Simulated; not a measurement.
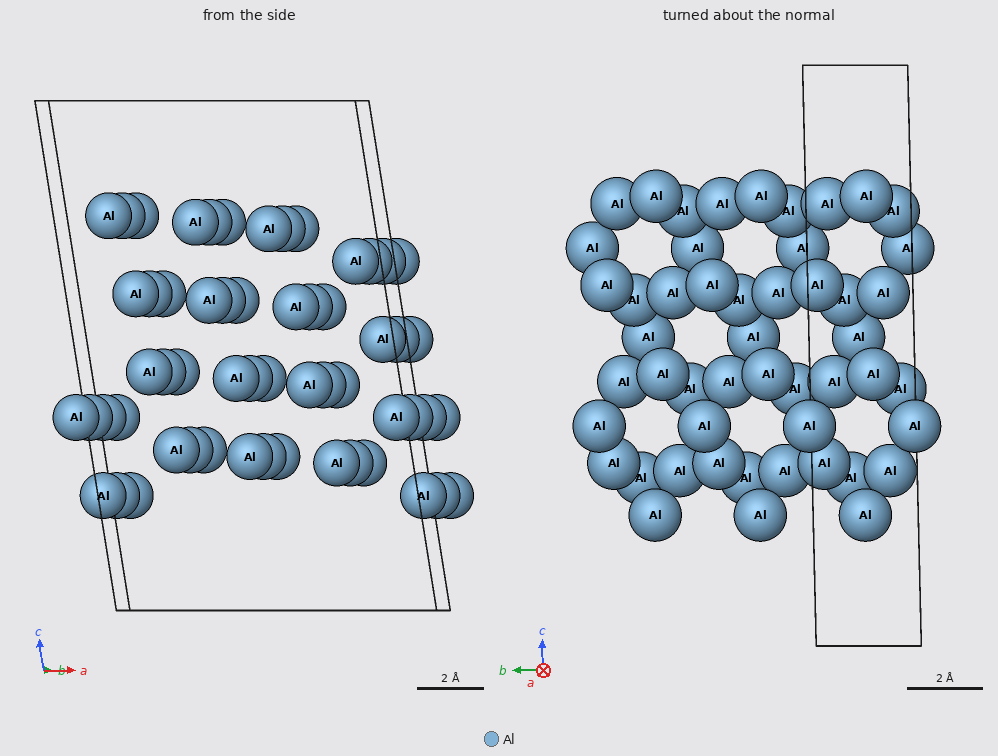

A spheres-only picture of a periodic slab, seen from the side and turned about the normal. The surface normal points up in side views; the box is the simulation cell. 1×3 cells are drawn in the plane, with atoms at the edges repeated.

The cell holds 16 Al.

Q: How far apart are the outermost atoms along the normal?

A: About 9 Å from the lowest to the highest atom, with about 7 Å of vacuum to the next image.

Q: State the number of planes and their content from above.

A: Eight planes: Al / Al / Al / Al / Al / Al / Al / Al.

The starting point was a structure listed in the Materials Project. The crystal was then opened or pressed together across a cut. It went into a calculation with the program.

Time and hardware: the PBEsol single point behind this (16 atoms in its input) took 64 s of wall time on 2 threads of AMD EPYC 9R45 (Zen 5), with a peak memory of 2.6 GiB. The host was shared, and the program was a development build.
